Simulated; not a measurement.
Input

```
crystal:
  lattice:
    - [3.5983003419, -0.0179915017, -0.0179915017]
    - [-1.8147312684, 3.1252152574, -0.0065853467]
    - [-0.02747, -0.02747, 5.494]
  atoms:
    - { symbol: Sn, position: [0.0, 0.0, 0.0] }
    - { symbol: S, position: [0.6666666667, 0.3333333333, 0.2639] }
    - { symbol: S, position: [0.3333333333, 0.6666666667, 0.7361] }
kpoints:
  mp_grid: { grid: [10, 10, 6] }
scf:
  occupations: { method: fermi_dirac, width: 0.01 }
hamiltonian:
  xc: pbesol
  pseudopotentials: { kind: paw }
output:
  forces: true
  stress: true
  eigenvalues: true
  efg: { contact_densities: true }
  write_density: true
  write_potential: true
  elf: true
  volumetric_format: npy
```

Launched as:

```sh
dft run input.yaml --threads 1 --pin off --max-ram 6144MiB --backend cpu --events-out ev --progress --plain --runs-dir out
```

Below, planes, directions and counts refer to the standardised cell (a = 6.21 Å, b = 3.61 Å, c = 5.49 Å, α = 90.21°, β = 90.78°, γ = 90.29°).

Space group P-1; changed on purpose from its base cell (equal xy, yz and zx shear strains of -1 %, PAW files); not relaxed (largest force 0.4 eV/Å); computed pressure about 6 GPa in this cell.

All numbers below come from DFT, PBEsol, PAW with the program's default frozen-core files, scalar-relativistic.

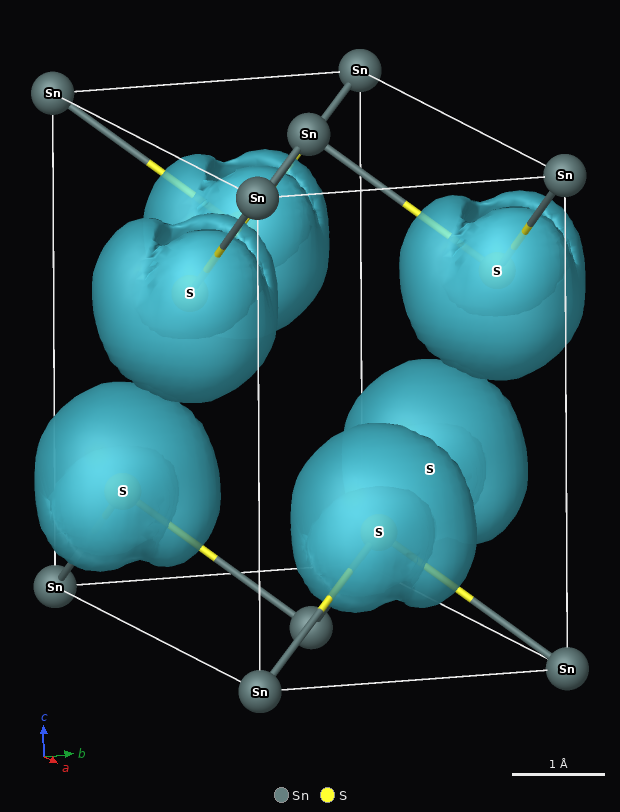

SnS$_{2}$. Isosurface of the ELF at 0.8 (cyan), seen slightly off an axis. Core shells and regions of very low density are left out. Sticks mark near contacts.

Core electrons are frozen (PAW), and the valence fields are smoothed inside the atomic spheres.

Describe the localisation domains.

Answer. The surface consists of four regions wrapped around S (the valence shell of each), counted in one cell of 6 atoms. Regions shared between cells count once. Profiles from the grid: Sn–S (2.51 Å): the ELF peaks at about 0.85 in the valence shell of S, 0.8 Å from its nucleus, and is about 0.55 at the midpoint.

Does the calculation make it a metal, or give it a gap?

Answer. It is gapped, with a Kohn–Sham gap of 0.98 eV at the computed k-points, an upper bound to the gap of this method.

Cost: the run behind this (3 atoms in its input) took 22 s on one thread of Arm Neoverse V2, with a peak memory of 0.56 GiB. The host was shared with other jobs. The program was a development build.
